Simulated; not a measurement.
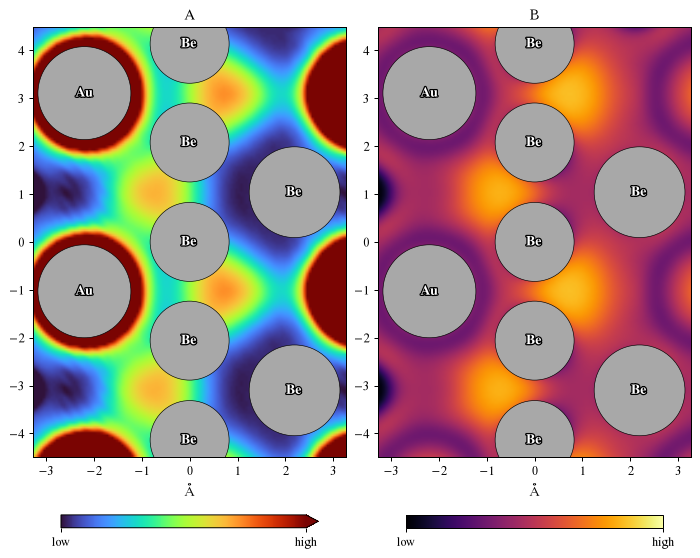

Be5Au: 2 fields on the (011) plane of the conventional cell, with unlabelled colour scales. Grey discs cover the atomic cores.

Space group F-43m; computed pressure about 20 GPa in this cell; computed without spin polarisation.

Theory: DFT PBEsol, scalar-relativistic, plane waves, PAW.

```xyz
24
Lattice="5.8525 0.0000 0.0000 0.0000 0.0000 -5.8525 0.0000 5.8525 0.0000" Properties=species:S:1:pos:R:3 pbc="T T T"
Be    0.7289    2.1974   -5.1237
Be    3.6551    5.1237   -5.1237
Be    3.6551    2.1974   -2.1974
Be    0.7289    5.1237   -2.1974
Be    0.7289    0.7289   -3.6551
Be    3.6551    3.6551   -3.6551
Be    3.6551    0.7289   -0.7289
Be    0.7289    3.6551   -0.7289
Be    2.1974    2.1974   -3.6551
Be    5.1237    5.1237   -3.6551
Be    5.1237    2.1974   -0.7289
Be    2.1974    5.1237   -0.7289
Be    2.1974    0.7289   -5.1237
Be    5.1237    3.6551   -5.1237
Be    5.1237    0.7289   -2.1974
Be    2.1974    3.6551   -2.1974
Be    4.3894    1.4631   -4.3894
Be    1.4631    4.3894   -4.3894
Be    1.4631    1.4631   -1.4631
Be    4.3894    4.3894   -1.4631
Au    2.9263    0.0000   -2.9263
Au    0.0000    2.9263   -2.9263
Au    0.0000    0.0000    0.0000
Au    2.9263    2.9263    0.0000
```

### Which field does each panel show? The fields are: electron localisation function and valence pseudo-density.

Panel A: valence pseudo-density. Panel B: electron localisation function. From the grid: Be–Be (2.08 Å): ρ at the midpoint is about 0.34 e/Å³; the ELF peaks at about 0.65 between the atoms. Be–Au (2.43 Å): the density is about 0.47 e/Å³ at the midpoint; the ELF is about 0.35 at the midpoint.

The run behind this (6 atoms in its input) took 22 s of wall time on one thread of Arm Neoverse V1, with a peak memory of 0.36 GiB. Launch command: `dft run input.yaml --threads 1 --pin off --max-ram 2560MiB --backend cpu --events-out ev --progress --plain --runs-dir out`. The host was shared with other jobs. The program was a development build.
